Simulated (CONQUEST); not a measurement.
# CaGaSiH: 7 runs along one coordinate

System: CaGaSiH (8 atoms in the cell).
Method: Kohn-Sham DFT of a periodic cell, PBE, PseudoDojo NC PBE, no spin polarisation (CONQUEST 1.3).

The 7 runs differ only in the geometry, by an even scaling of the cell at fixed fractional positions. The structure derives from an entry of the Crystallography Open Database.

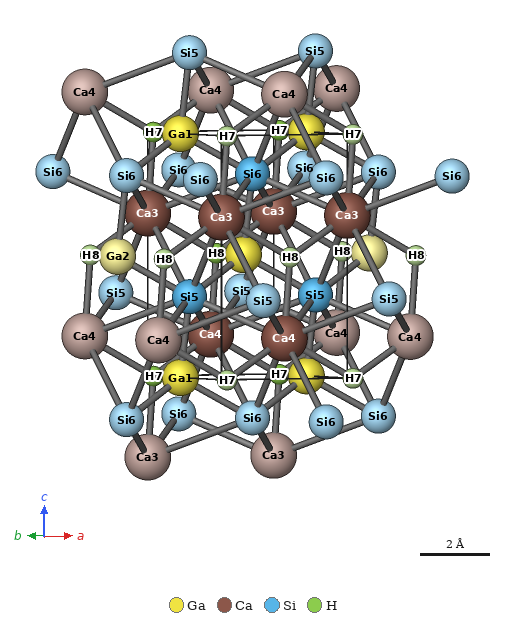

Figure 1. The structure of run 4 (ball-and-stick view of the cell of the calculation, seen at an oblique angle; neighbours outside the cell are drawn fainter; atoms are numbered from 1 in the order of the input).

**Input of run 4**
```
IO.Title CaGaSiH
IO.Coordinates coords.dat
IO.FractionalAtomicCoords T
IO.Iprint 2
IO.Iprint_init 1
General.NumberOfSpecies 4
General.PseudopotentialType hamann
AtomMove.TypeOfRun static
AtomMove.FullStress T
Grid.PointsAlongX 40
Grid.PointsAlongY 48
Grid.PointsAlongZ 72
DM.SolutionMethod diagon
Diag.MPMesh T
Diag.GammaCentred T
Diag.MPMeshX 7
Diag.MPMeshY 6
Diag.MPMeshZ 4
Diag.kT 0.00183747
minE.SCTolerance 1e-6
SC.MaxIters 100
IO.AtomChargeOutput T
%block ChemicalSpeciesLabel
1 69.720 Ga
2 40.080 Ca
3 28.090 Si
4 1.010 H
%endblock
```

Command:
```bash
OMP_NUM_THREADS=1 Conquest
```

Lattice vectors (Å) and fractional positions of run 4:
```
   4.091100    0.000000    0.000000
   0.000000    4.762800    0.000000
   0.000000    0.000000    7.085993
Ga  0.000000  0.556800  0.000000
Ga  0.500000  0.556800  0.500000
Ca  0.000000  0.000000  0.666667
Ca  0.500000  0.000000  0.166667
Si  0.000000  0.433700  0.333333
Si  0.500000  0.433700  0.833333
H   0.000000  0.925000  0.000000
H   0.500000  0.925000  0.500000
```

Run 2 has the same physical settings and fractional positions; its lattice vectors (Å) are:
```
   4.035808    0.000000    0.000000
   0.000000    4.698430    0.000000
   0.000000    0.000000    6.990225
```

**Results, with one run withheld**

| run | volume per atom (Å³) | free energy per atom, from the lowest run given (meV) | pressure (GPa) | gap on the mesh (eV) |
| --- | --- | --- | --- | --- |
| 1 | 16.223 | 18.35 | 5.14 | 0.12 |
| 2 | 16.569 | ? | ? | ? |
| 3 | 16.914 | 3.05 | 2.02 | 0.18 |
| 4 | 17.259 | 0.16 | 0.70 | 0.20 |
| 5 | 17.604 | 0.00 | −0.51 | 0.22 |
| 6 | 17.949 | 2.27 | −1.51 | 0.24 |
| 7 | 18.294 | 6.57 | −2.52 | 0.26 |

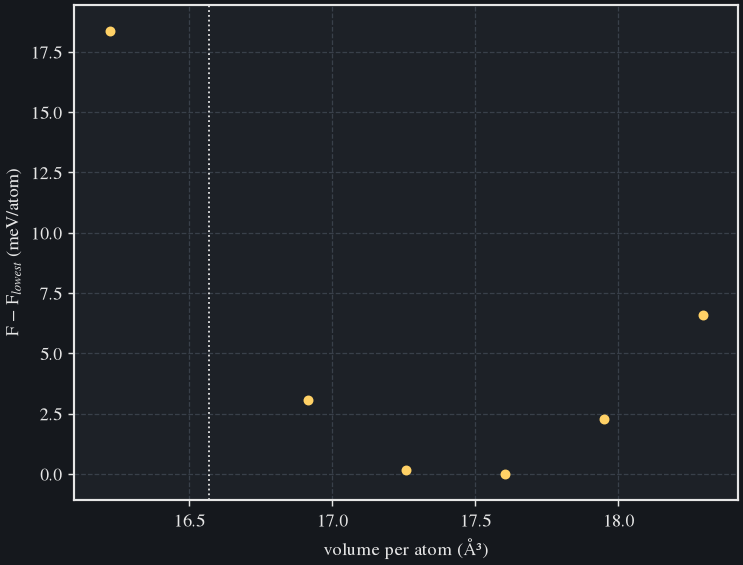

Figure 2. Free energy per atom of the runs given; the dotted line marks run 2.

Estimate the energy of run 2 from the others.

A cubic polynomial in V^(−2/3) (the Birch–Murnaghan form), fitted to the 6 runs given, misses them by at most 0.03 meV per atom. With x = V^(−2/3) − 0.14920 Å⁻², it reads F = −0.11996 + 374.19 x + 3.3039e+05 x² + 1.3656e+06 x³ (meV per atom). At run 2 it gives 8.95 meV per atom, and the run itself gives 9.06. The slope of the fit gives a pressure −dF/dV of 3.52 GPa there, and the run prints 3.53 GPa. The fit has its minimum at 17.452 Å³ per atom, where V d²F/dV² gives 59.1 GPa. Cell shape and fractional positions are held, so this is the stiffness under even scaling; the relaxed bulk modulus wasn't computed. The gap on the mesh goes, without turning, from 0.12 eV in run 1 to 0.26 eV in run 7; run 2 has 0.15 eV. These are gaps of this functional on this mesh, which can miss the band edges; they aren't the measured gap.

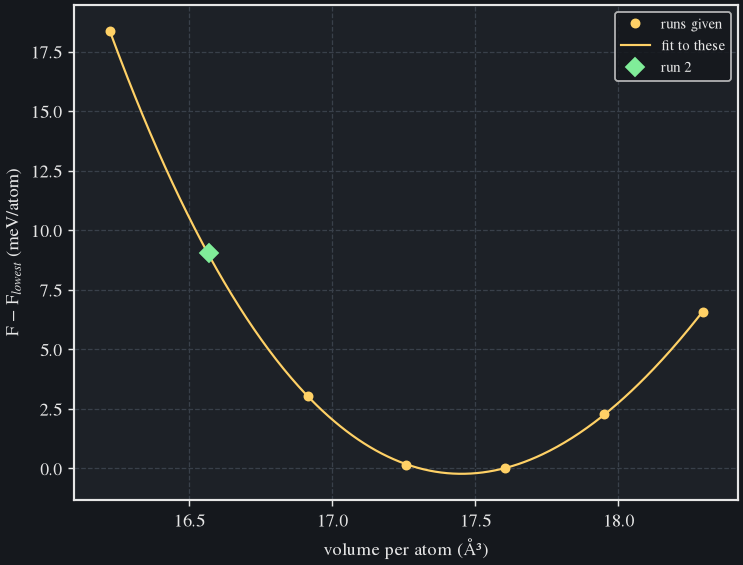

Figure 3. The fit and the withheld run.

**Some lines of the output (run 2)**
```
[...]
          DFT Total Energy                 :      -240.057455169293206 Ha
          Free Energy (E-TS)               :      -240.058355176510020 Ha
          DFT Total Energy                 :      -240.058200876999990 Ha
          Free Energy (E-TS)               :      -240.058361867363715 Ha
          DFT Total Energy                 :      -240.058273117943202 Ha
          Free Energy (E-TS)               :      -240.058345209973879 Ha
          DFT Total Energy                 :      -240.058315213835499 Ha
          Free Energy (E-TS)               :      -240.058344697889169 Ha
          DFT Total Energy                 :      -240.058315083055362 Ha
          Free Energy (E-TS)               :      -240.058344349855531 Ha
          DFT Total Energy                 :      -240.058314774484558 Ha
      | Free Energy as E-TS      =      -240.058344349855531 Ha
      |* DFT total energy        =      -240.058314774484558 Ha
    force: Average pressure:      3.53333230 GPa
```

Notes: With a small basis of atomic orbitals these values can differ much from converged plane-wave results.

Time and hardware: 7 timed runs behind this (PBE equation of state) took 1.8 to 2 min of wall time each (median 1.9 min), on one thread of Intel Xeon 6975P-C (Granite Rapids). The hosts were shared, so the times are rough.
